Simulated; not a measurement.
# TaS₂: a line through an energy map

One line of a two-coordinate grid on TaS₂ (P6_3/mmc, No. 194; 6 atoms in the cell): volume per atom is varied, at c/a of the conventional cell = 3.557.

Program: an electronic-structure code. Level of theory: DFT PBE+D3(BJ), scalar-relativistic, plane waves, PAW. These are calculated values, not measurements.

13 further runs of the same task are left out: 13 set aside as unsound or not needed.

**1. Starting point**

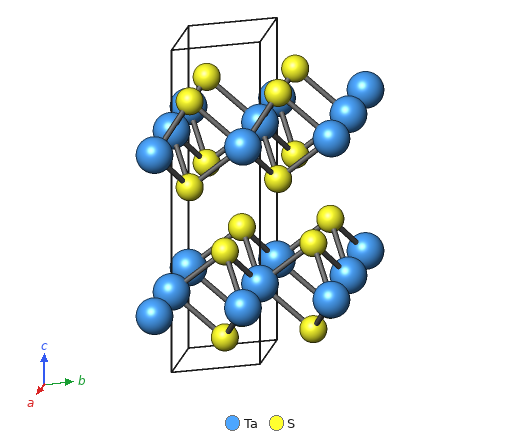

Start, viewed slightly off an axis; tantalum blue, sulfur yellow. 2×2×1 cells are drawn. Atoms on the faces are drawn again on the opposite ones.

Coordinates:

```
Ta S
1.0
     3.30035    0.00000    0.00000
    -1.65018    2.85819    0.00000
     0.00000    0.00000   11.73985
Ta S
2 4
Direct
  0.00000 0.00000 0.25000
  0.00000 0.00000 0.75000
  0.33333 0.66667 0.11659
  0.66667 0.33333 0.61659
  0.33333 0.66667 0.38341
  0.66667 0.33333 0.88341
```

It is the result of an earlier relaxation at this level (volume 18.46 Å³/atom; gap on the mesh: none (metal)).

**2. Plan of the line**

The energy is mapped over volume and the cell's shape.

- volume per atom: 7 values from 16.24 to 20.67 Å³
- c/a of the conventional cell: 7 values from 3.153 to 4.013

Nothing else is relaxed (fractional coordinates fixed). Energies count from the relaxed crystal. Points are written as (first, second).

**3. The run at (16.24 Å³, 3.557)**

Input file input.yaml:

```yaml
crystal:
  lattice:
    - [3.1626615742, 0.0, 0.0]
    - [-1.5813307871, 2.7389452668, 0.0]
    - [0.0, 0.0, 11.2500559113]
  atoms:
    - { symbol: Ta, position: [0.0, 0.0, 0.25] }
    - { symbol: Ta, position: [0.0, 0.0, 0.75] }
    - { symbol: S, position: [0.3333333333, 0.6666666667, 0.1165932393] }
    - { symbol: S, position: [0.6666666667, 0.3333333333, 0.6165932393] }
    - { symbol: S, position: [0.3333333333, 0.6666666667, 0.3834067607] }
    - { symbol: S, position: [0.6666666667, 0.3333333333, 0.8834067607] }
basis:
  ecutwfc: 420
kpoints:
  mp_grid: { grid: [15, 15, 4] }
hamiltonian:
  xc: pbe
  dispersion: d3bj
scf:
  occupations: { method: gaussian, width: 0.15 }
output:
  forces: true
  stress: true
  eigenvalues: true
```

The run is started by

```bash
dft run input.yaml --threads 4 --pin off --max-ram 8192MiB --backend cpu --events-out ev --progress --plain --runs-dir out
```

The program printed, shortened:

```text
Warning: RAYON_NUM_THREADS=4 ignored (pool sized by the plan → 4); use --threads N
[...]
Pseudopotentials: kind: paw
Pseudopotential: Ta, paw, valence charge 13, recommended cutoff 420 eV (normal), Ta.paw
Pseudopotential: S, paw, valence charge 6, recommended cutoff 420 eV (normal), S.paw
Functional definition: PBE
[...]
Crystal: 6 atoms, lattice volume = 97.452 Å³
Basis set: ecut = 420 eV, 1885 PW (Γ), exchange–correlation on 48×48×160 points (8 copies of the dense FFT grid, shifted against one another)
Bands: 31, of which v1, the nominal top of the filled ones, is band 25 counted from 1 (24 counted from 0)
Symmetry: 24 space group operations
Space group: P63/mmc (ITA 194), of the structure as read, at distance tolerance 4.6e-5 Å
k-points: 81 of 900
[...]
SCF iter   1: F=—  HF=-23480.661641 eV  |F-HF|=—  |Δ(HF+E_count)|=         —  Δρ=4.03e-3  dr2=6.70e-3  ethr=1.77e-3  ⟨swp⟩=5.6  Hψ=11538  notcnv=0
[...]
SCF iter   7: F=-23480.664679 eV  HF=-23480.664679 eV  |F-HF|=3.29e-9  |Δ(HF+E_count)|=   2.11e-8  Δρ=2.71e-6  dr2=1.05e-8  ethr=2.00e-10  ⟨swp⟩=9.4  Hψ=10731  notcnv=0
[...]
SCF converged after 7 iterations
Free energy (F): -23480.664679 eV
[...]
E sigma→0 (E₀):  -23480.642343 eV
Entropy (-TS):   -0.044672 eV (-7.445 meV/atom)
Fermi energy:    12.438451 eV
[...]
--- Forces (eV/Å), atoms counted from 1 ---
  atom   1  Ta    -0.00000000    -0.00000000    -0.00000000
  atom   2  Ta     0.00000000     0.00000000     0.00000000
  atom   3  S      0.00000000    -0.00000000    -2.27566016
  atom   4  S      0.00000000     0.00000000    -2.27566016
  atom   5  S     -0.00000000    -0.00000000     2.27566016
  atom   6  S     -0.00000000     0.00000000     2.27566016
[...]
--- Stress (GPa, compression-positive) ---
       23.108510       0.000000      -0.000000
        0.000000      23.108510       0.000000
       -0.000000       0.000000      23.621902
  P = ⅓ Tr σ = 23.2796 GPa (232.796 kbar)
--- Band table (eV; the first three rows and the last of 81) ---
[...]
```

It took 11 s on 4 threads of Intel Xeon at 2.50GHz (Skylake/Cascade Lake), shared host; peak memory 0.54 GiB.

Energy on the map's scale: 145 meV/atom.

**4. Changing settings: preconditioner local_kerker**

Edit input.yaml of step 3 so:

```diff
@@ -21,5 +21,6 @@
   occupations: { method: gaussian, width: 0.15 }
+  mixing: { preconditioner: local_kerker }
 output:
   forces: true
+  eigenvalues: true
   stress: true
-  eigenvalues: true
```

The run is started by

```bash
dft run input.yaml --threads 4 --pin off --max-ram 8192MiB --backend cpu --events-out ev --progress --plain --runs-dir out
```

The program printed, shortened:

```text
Warning: RAYON_NUM_THREADS=4 ignored (pool sized by the plan → 4); use --threads N
[...]
[... 4 set-up lines as earlier in the session ...]
[...]
Crystal: 6 atoms, lattice volume = 97.452 Å³
Basis set: ecut = 420 eV, 1885 PW (Γ), exchange–correlation on 48×48×160 points (8 copies of the dense FFT grid, shifted against one another)
Bands: 31, of which v1, the nominal top of the filled ones, is band 25 counted from 1 (24 counted from 0)
[... 2 set-up lines as earlier in the session ...]
k-points: 81 of 900
[...]
SCF iter   1: F=—  HF=-23480.661641 eV  |F-HF|=—  |Δ(HF+E_count)|=         —  Δρ=4.03e-3  dr2=6.70e-3  ethr=1.77e-3  ⟨swp⟩=5.6  Hψ=11538  notcnv=0
[...]
SCF iter   6: F=-23480.664679 eV  HF=-23480.664679 eV  |F-HF|=3.95e-8  |Δ(HF+E_count)|=   6.49e-7  Δρ=4.78e-6  dr2=5.69e-8  ethr=2.00e-10  ⟨swp⟩=9.7  Hψ=12145  notcnv=0
[...]
SCF converged after 6 iterations
Free energy (F): -23480.664679 eV
[...]
E sigma→0 (E₀):  -23480.642343 eV
Entropy (-TS):   -0.044672 eV (-7.445 meV/atom)
Fermi energy:    12.438435 eV
[...]
--- Forces (eV/Å), atoms counted from 1 ---
  atom   1  Ta     0.00000000    -0.00000000    -0.00000000
  atom   2  Ta    -0.00000000     0.00000000     0.00000000
  atom   3  S      0.00000000    -0.00000000    -2.27566160
  atom   4  S      0.00000000     0.00000000    -2.27566160
  atom   5  S     -0.00000000    -0.00000000     2.27566160
  atom   6  S     -0.00000000     0.00000000     2.27566160
[...]
--- Stress (GPa, compression-positive) ---
       23.107782       0.000000      -0.000000
        0.000000      23.107782       0.000000
       -0.000000       0.000000      23.621644
  P = ⅓ Tr σ = 23.2791 GPa (232.791 kbar)
--- Band table (eV; the first three rows and the last of 81) ---
[...]
```

Wall time 11 s (4 threads of Intel Xeon at 2.50GHz (Skylake/Cascade Lake), shared host); peak memory 0.54 GiB.

| run | ending | energy change | pressure (GPa) | gap (eV) | force (eV/Å) | cycles | time |
| --- | --- | --- | --- | --- | --- | --- | --- |
| step 3 | converged | 0 | 23.3 | 0.00 | 2.28 | 7 | 11 s |
| variant | converged | 0.0 meV/atom | 23.3 | 0.00 | 2.28 | 6 | 11 s |

With the changed mixing the energy agrees within 0.5 meV/atom. Cost: 6 SCF cycles against 7.

**5. The run at (16.98 Å³, 3.557)**

Edit input.yaml of step 3 so:

```diff
@@ -2,5 +2,5 @@
   lattice:
-    - [3.1626615742, 0.0, 0.0]
-    - [-1.5813307871, 2.7389452668, 0.0]
-    - [0.0, 0.0, 11.2500559113]
+    - [3.2099182646, 0.0, 0.0]
+    - [-1.6049591323, 2.7798707613, 0.0]
+    - [0.0, 0.0, 11.4181549626]
   atoms:
```

The run is started by

```bash
dft run input.yaml --threads 4 --pin off --max-ram 8192MiB --backend cpu --events-out ev --progress --plain --runs-dir out
```

The program printed, shortened:

```text
Warning: RAYON_NUM_THREADS=4 ignored (pool sized by the plan → 4); use --threads N
[...]
[... 4 set-up lines as earlier in the session ...]
[...]
Crystal: 6 atoms, lattice volume = 101.886 Å³
Basis set: ecut = 420 eV, 2031 PW (Γ), exchange–correlation on 48×48×160 points (8 copies of the dense FFT grid, shifted against one another)
Bands: 31, of which v1, the nominal top of the filled ones, is band 25 counted from 1 (24 counted from 0)
[... 1 set-up line as earlier in the session ...]
Space group: P63/mmc (ITA 194), of the structure as read, at distance tolerance 4.7e-5 Å
k-points: 81 of 900
[...]
SCF iter   1: F=—  HF=-23481.168800 eV  |F-HF|=—  |Δ(HF+E_count)|=         —  Δρ=3.77e-3  dr2=5.14e-3  ethr=1.77e-3  ⟨swp⟩=5.5  Hψ=11443  notcnv=0
[...]
SCF iter   7: F=-23481.174213 eV  HF=-23481.174213 eV  |F-HF|=7.56e-9  |Δ(HF+E_count)|=   6.77e-8  Δρ=2.43e-6  dr2=7.83e-9  ethr=2.00e-10  ⟨swp⟩=8.8  Hψ=10559  notcnv=0
[...]
SCF converged after 7 iterations
Free energy (F): -23481.174213 eV
[...]
E sigma→0 (E₀):  -23481.150854 eV
Entropy (-TS):   -0.046717 eV (-7.786 meV/atom)
Fermi energy:    11.701363 eV
[...]
--- Forces (eV/Å), atoms counted from 1 ---
  atom   1  Ta    -0.00000000    -0.00000000     0.00000000
  atom   2  Ta    -0.00000000     0.00000000    -0.00000000
  atom   3  S      0.00000000    -0.00000000    -1.39826521
  atom   4  S      0.00000000     0.00000000    -1.39826521
  atom   5  S     -0.00000000    -0.00000000     1.39826521
  atom   6  S      0.00000000     0.00000000     1.39826521
[...]
--- Stress (GPa, compression-positive) ---
       13.763895      -0.000000       0.000000
        0.000000      13.763895       0.000000
        0.000000       0.000000      14.084458
  P = ⅓ Tr σ = 13.8707 GPa (138.707 kbar)
--- Band table (eV; the first three rows and the last of 81) ---
[...]
```

It took 12 s on 4 threads of Intel Xeon at 2.50GHz (Skylake/Cascade Lake), shared host; peak memory 0.55 GiB.

That is 60 meV/atom from the zero.

**6. Point (17.72 Å³, 3.557)**

Edit input.yaml of step 5 so:

```diff
@@ -2,5 +2,5 @@
   lattice:
-    - [3.2099182646, 0.0, 0.0]
-    - [-1.6049591323, 2.7798707613, 0.0]
-    - [0.0, 0.0, 11.4181549626]
+    - [3.2557617955, 0.0, 0.0]
+    - [-1.6278808977, 2.8195724236, 0.0]
+    - [0.0, 0.0, 11.5812271956]
   atoms:
```

The run is started by

```bash
dft run input.yaml --threads 4 --pin off --max-ram 8192MiB --backend cpu --events-out ev --progress --plain --runs-dir out
```

The program printed, shortened:

```text
[...]
SCF converged after 6 iterations
Free energy (F): -23481.448449 eV
[...]
E sigma→0 (E₀):  -23481.424033 eV
Entropy (-TS):   -0.048831 eV (-8.139 meV/atom)
Fermi energy:    11.026161 eV
[...]
--- Forces (eV/Å), atoms counted from 1 ---
  atom   1  Ta    -0.00000000    -0.00000000     0.00000000
  atom   2  Ta     0.00000000     0.00000000    -0.00000000
  atom   3  S      0.00000000    -0.00000000    -0.64639229
  atom   4  S     -0.00000000     0.00000000    -0.64639229
  atom   5  S      0.00000000    -0.00000000     0.64639229
  atom   6  S      0.00000000     0.00000000     0.64639229
[...]
--- Stress (GPa, compression-positive) ---
        6.188971       0.000000       0.000000
       -0.000000       6.188971       0.000000
        0.000000       0.000000       6.330401
  P = ⅓ Tr σ = 6.2361 GPa (62.361 kbar)
--- Band table (eV; the first three rows and the last of 81) ---
[...]
```

Run time: 14 s. Hardware: 4 threads of Intel Xeon at 2.50GHz (Skylake/Cascade Lake), shared host; peak memory 0.56 GiB.

On the map this point reads 14 meV/atom.

**7. The run at (19.20 Å³, 3.557)**

Edit input.yaml of step 6 so:

```diff
@@ -2,5 +2,5 @@
   lattice:
-    - [3.2557617955, 0.0, 0.0]
-    - [-1.6278808977, 2.8195724236, 0.0]
-    - [0.0, 0.0, 11.5812271956]
+    - [3.3437638028, 0.0, 0.0]
+    - [-1.6718819014, 2.8957843975, 0.0]
+    - [0.0, 0.0, 11.8942633771]
   atoms:
```

The run is started by

```bash
dft run input.yaml --threads 4 --pin off --max-ram 8192MiB --backend cpu --events-out ev --progress --plain --runs-dir out
```

The program printed, shortened:

```text
[...]
SCF converged after 7 iterations
Free energy (F): -23481.460107 eV
[...]
E sigma→0 (E₀):  -23481.433644 eV
Entropy (-TS):   -0.052926 eV (-8.821 meV/atom)
Fermi energy:    9.830347 eV
[...]
--- Forces (eV/Å), atoms counted from 1 ---
  atom   1  Ta    -0.00000000    -0.00000000     0.00000000
  atom   2  Ta     0.00000000     0.00000000     0.00000000
  atom   3  S     -0.00000000    -0.00000000     0.55740449
  atom   4  S     -0.00000000     0.00000000     0.55740449
  atom   5  S      0.00000000    -0.00000000    -0.55740449
  atom   6  S      0.00000000     0.00000000    -0.55740449
[...]
--- Stress (GPa, compression-positive) ---
       -4.949647       0.000000       0.000000
        0.000000      -4.949647       0.000000
        0.000000       0.000000      -5.237727
  P = ⅓ Tr σ = -5.0457 GPa (-50.457 kbar)
--- Band table (eV; the first three rows and the last of 81) ---
[...]
```

Wall time 14 s (4 threads of Intel Xeon at 2.50GHz (Skylake/Cascade Lake), shared host); peak memory 0.58 GiB.

That is 12 meV/atom from the zero.

**8. Grid point (19.93 Å³, 3.557)**

Edit input.yaml of step 7 so:

```diff
@@ -2,5 +2,5 @@
   lattice:
-    - [3.3437638028, 0.0, 0.0]
-    - [-1.6718819014, 2.8957843975, 0.0]
-    - [0.0, 0.0, 11.8942633771]
+    - [3.3861357991, 0.0, 0.0]
+    - [-1.6930678995, 2.9324796227, 0.0]
+    - [0.0, 0.0, 12.0449868472]
   atoms:
@@ -25 +25,5 @@
   eigenvalues: true
+  write_density: true
+  write_potential: true
+  elf: true
+  volumetric_format: npy
```

The run is started by

```bash
dft run input.yaml --threads 4 --pin off --max-ram 8192MiB --backend cpu --events-out ev --progress --plain --runs-dir out
```

The program printed, shortened:

```text
[...]
SCF converged after 7 iterations
Free energy (F): -23481.261406 eV
[...]
E sigma→0 (E₀):  -23481.233757 eV
Entropy (-TS):   -0.055299 eV (-9.216 meV/atom)
Fermi energy:    9.296794 eV
[...]
--- Forces (eV/Å), atoms counted from 1 ---
  atom   1  Ta    -0.00000000     0.00000000     0.00000000
  atom   2  Ta     0.00000000    -0.00000000     0.00000000
  atom   3  S     -0.00000000     0.00000000     1.03811818
  atom   4  S      0.00000000    -0.00000000     1.03811818
  atom   5  S     -0.00000000     0.00000000    -1.03811818
  atom   6  S      0.00000000    -0.00000000    -1.03811818
[...]
--- Stress (GPa, compression-positive) ---
       -8.994182       0.000000       0.000000
        0.000000      -8.994182       0.000000
        0.000000       0.000000      -9.522718
  P = ⅓ Tr σ = -9.1704 GPa (-91.704 kbar)
--- Band table (eV; the first three rows and the last of 81) ---
[...]
```

Wall time 17 s (4 threads of Intel Xeon at 2.50GHz (Skylake/Cascade Lake), shared host); peak memory 0.59 GiB.

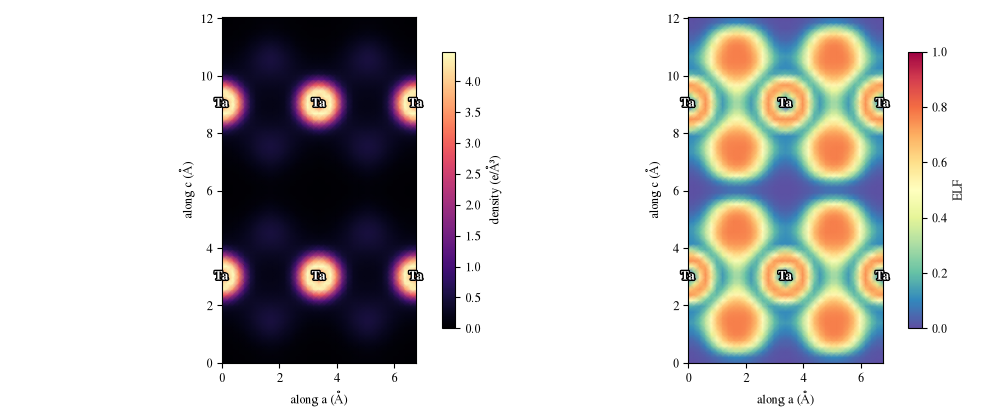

Density (left) and ELF (right) in a lattice plane of the grid's cell (edges 3.39 and 12.04 Å, at 0.000 of the third edge), which holds Ta. Only atoms in the plane are labelled. Both are smooth fields of the valence electrons: close to the nuclei they are not physical.

The highest ELF values outside the cores: 0.94 beside S, off the lines to its neighbours, 0.9 Å from S; 0.87 in the shell around S, 0.8 Å from S; 0.87 on the S–Ta line, 0.8 Å from S.

That is 45 meV/atom from the zero.

**9. Point (20.67 Å³, 3.557)**

Edit input.yaml of step 8 so:

```diff
@@ -2,5 +2,5 @@
   lattice:
-    - [3.3861357991, 0.0, 0.0]
-    - [-1.6930678995, 2.9324796227, 0.0]
-    - [0.0, 0.0, 12.0449868472]
+    - [3.427417833, 0.0, 0.0]
+    - [-1.7137089165, 2.9682309128, 0.0]
+    - [0.0, 0.0, 12.1918331598]
   atoms:
@@ -25,5 +25 @@
   eigenvalues: true
-  write_density: true
-  write_potential: true
-  elf: true
-  volumetric_format: npy
```

The run is started by

```bash
dft run input.yaml --threads 4 --pin off --max-ram 8192MiB --backend cpu --events-out ev --progress --plain --runs-dir out
```

The program printed, shortened:

```text
Warning: RAYON_NUM_THREADS=4 ignored (pool sized by the plan → 4); use --threads N
[...]
[... 4 set-up lines as earlier in the session ...]
[...]
Crystal: 6 atoms, lattice volume = 124.032 Å³
Basis set: ecut = 420 eV, 2405 PW (Γ), exchange–correlation on 48×48×180 points (8 copies of the dense FFT grid, shifted against one another)
Bands: 31, of which v1, the nominal top of the filled ones, is band 25 counted from 1 (24 counted from 0)
[... 1 set-up line as earlier in the session ...]
Space group: P63/mmc (ITA 194), of the structure as read, at distance tolerance 5.0e-5 Å
k-points: 81 of 900
[...]
SCF iter   1: F=—  HF=-23480.949914 eV  |F-HF|=—  |Δ(HF+E_count)|=         —  Δρ=3.26e-3  dr2=4.55e-3  ethr=1.77e-3  ⟨swp⟩=5.1  Hψ=10911  notcnv=0
[...]
SCF iter   7: F=-23480.960200 eV  HF=-23480.960200 eV  |F-HF|=3.07e-9  |Δ(HF+E_count)|=   6.77e-8  Δρ=1.93e-6  dr2=9.58e-9  ethr=2.00e-10  ⟨swp⟩=8.3  Hψ=9912  notcnv=0
[...]
SCF converged after 7 iterations
Free energy (F): -23480.960200 eV
[...]
E sigma→0 (E₀):  -23480.931230 eV
Entropy (-TS):   -0.057939 eV (-9.657 meV/atom)
Fermi energy:    8.800182 eV
[...]
--- Forces (eV/Å), atoms counted from 1 ---
  atom   1  Ta     0.00000000    -0.00000000     0.00000000
  atom   2  Ta    -0.00000000     0.00000000    -0.00000000
  atom   3  S     -0.00000000    -0.00000000     1.45192503
  atom   4  S      0.00000000     0.00000000     1.45192503
  atom   5  S     -0.00000000    -0.00000000    -1.45192503
  atom   6  S     -0.00000000     0.00000000    -1.45192503
[...]
--- Stress (GPa, compression-positive) ---
      -12.256401       0.000000       0.000000
        0.000000     -12.256401       0.000000
        0.000000      -0.000000     -13.013625
  P = ⅓ Tr σ = -12.5088 GPa (-125.088 kbar)
--- Band table (eV; the first three rows and the last of 81) ---
[...]
```

It took 14 s on 4 threads of Intel Xeon at 2.50GHz (Skylake/Cascade Lake), shared host; peak memory 0.59 GiB.

On the map this point reads 95 meV/atom.

**10. What came out**

```
volume per atom (Å³)  step  energy (meV/atom)  slope (meV/atom per Å³)  pressure (GPa)  largest force on an atom (eV/Å)
               16.24     3                145                     −145            23.3                             2.28
               16.98     5                 60                      −87            13.9                             1.40
               17.72     6                 14                      −39             6.2                             0.65
               18.46     –                  0                        0             0.0                             0.00
               19.20     7                 12                       31            −5.0                             0.56
               19.93     8                 45                       57            −9.2                             1.04
               20.67     9                 95                       78           −12.5                             1.45
```

Energies count from the relaxed crystal. Rows without a step come from runs not printed here or follow by symmetry. Slopes come from the forces (and the stress, where the cell changes), not from differences of energies.

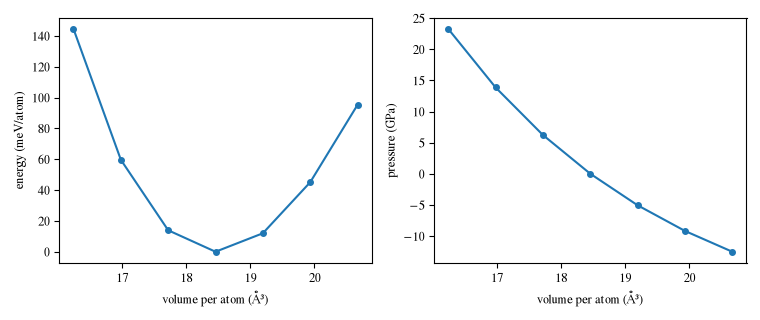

Energy and pressure along the line.

| run | outcome |
| --- | --- |
| step 4, run with preconditioner local_kerker (against step 3) | 0.0 meV/atom |

Along the line the energy is lowest at 18.46 Å³, 0 meV/atom from the zero. Energies and slopes round the minimum, fitted together, put the minimum at 18.461 Å³, with a curvature of about 47 meV/atom per (Å³)². V·d²E/dV² there is about 140 GPa, a bulk modulus under this line's constraint. The well is lopsided: two grid steps out, the energy rises by 60 meV/atom towards smaller values and 45 meV/atom towards larger ones. The highest point computed, at 16.24 Å³, lies 145 meV/atom above the lowest. This is one cut through a surface in two coordinates; it holds the lowest point sampled, which need not be a minimum. A rigid map gives upper bounds: relaxing the other coordinates can only lower a point. The runs treat Ta without spin-orbit coupling.
